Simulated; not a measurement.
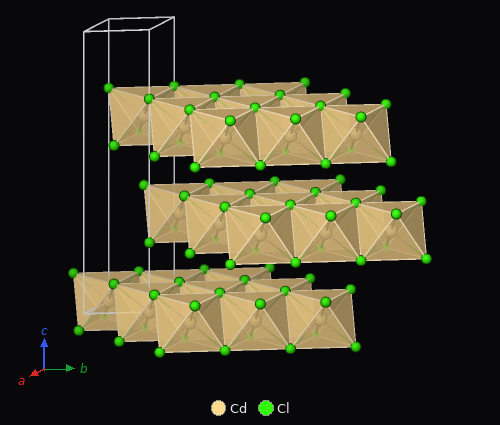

Polyhedra are drawn about Cd (bonds: Cd–Cl below 2.9 Å); other atoms are plain spheres.

CdCl2 (space group R-3m, No. 166). Coordinates: coordinates from a relaxation (final pressure about 5 GPa) with DFT, PAW plane waves, r2scan.

Sharing among the drawn polyhedra:

```
site        polyhedron  corner-sharing neighbours  edge-sharing  face-sharing  bond (Å)
  Cd  CdCl6 octahedron                          0             6             0      2.60
```

They form layers of edge-sharing octahedra parallel to (001).

Cost: the run behind this (3 atoms in its input) took 61 s of wall time on 2 threads (processor not recorded). The program was a development build.
